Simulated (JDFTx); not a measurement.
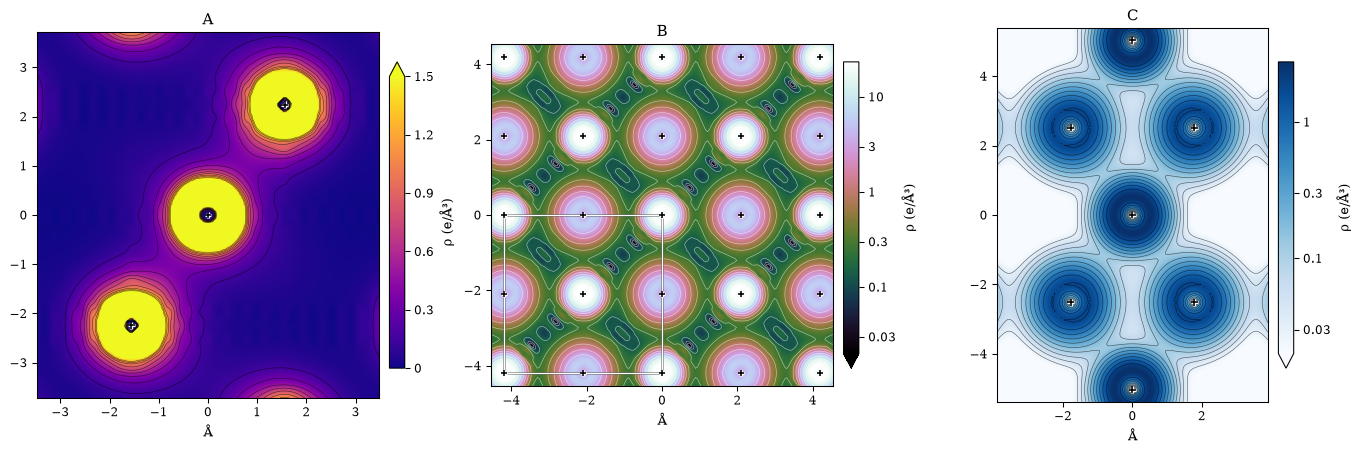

The valence electron density of 3 systems, each on a plane through atoms (crosses mark nuclei in the plane).

These are results of Kohn-Sham DFT of a periodic cell, PBEsol, PseudoDojo-SR-PBEsol-0.4.1-standard in JDFTx, not measurements.

System 1: MgO, the (001) plane of the conventional cell. Space group Fm-3m; a cell that goes back to a database of computed crystals (as listed there, or changed since), not necessarily the ambient phase; computed pressure about 2 GPa in this cell.

System 2: SrCl2, the (110) plane of the conventional cell. Space group Fm-3m; computed pressure about −3 GPa in this cell.

```xyz
12
Lattice="7.1135 0.0000 0.0000 0.0000 7.1135 0.0000 0.0000 0.0000 7.1135" Properties=species:S:1:pos:R:3 pbc="T T T"
Sr    0.0000    0.0000    0.0000
Sr    3.5568    3.5568    0.0000
Sr    3.5568    0.0000    3.5568
Sr    0.0000    3.5568    3.5568
Cl    5.3351    1.7784    1.7784
Cl    1.7784    5.3351    1.7784
Cl    1.7784    1.7784    5.3351
Cl    5.3351    5.3351    5.3351
Cl    1.7784    1.7784    1.7784
Cl    5.3351    5.3351    1.7784
Cl    5.3351    1.7784    5.3351
Cl    1.7784    5.3351    5.3351
```

System 3: SnSe2, the (110) plane of the conventional cell. Space group P-3m1.

Question: Which map belongs to which system?

Answer: Panel A is system 3, SnSe2: the plane holds Sn and Se. Sn–Se (2.73 Å): the density is about 0.38 e/Å³ at the midpoint. Panel B is system 1, MgO: the plane holds Mg and O. Mg–O (2.10 Å): ρ at the midpoint is about 0.34 e/Å³. Panel C is system 2, SrCl2: the plane holds Sr and Cl. Sr–Cl (3.08 Å): ρ is about 0.13 e/Å³ halfway.

Run times: 3 timed runs behind this (PBEsol equation of state; inputs of 2 to 3 atoms) needed 25 s to 5.5 min of wall time each, on one thread of various AMD EPYC and Intel Xeon processors. Launch command of the longest: `jdftx -c 1 -i SnSe2.in -o SnSe2.out`. The hosts were shared, so the times are rough.
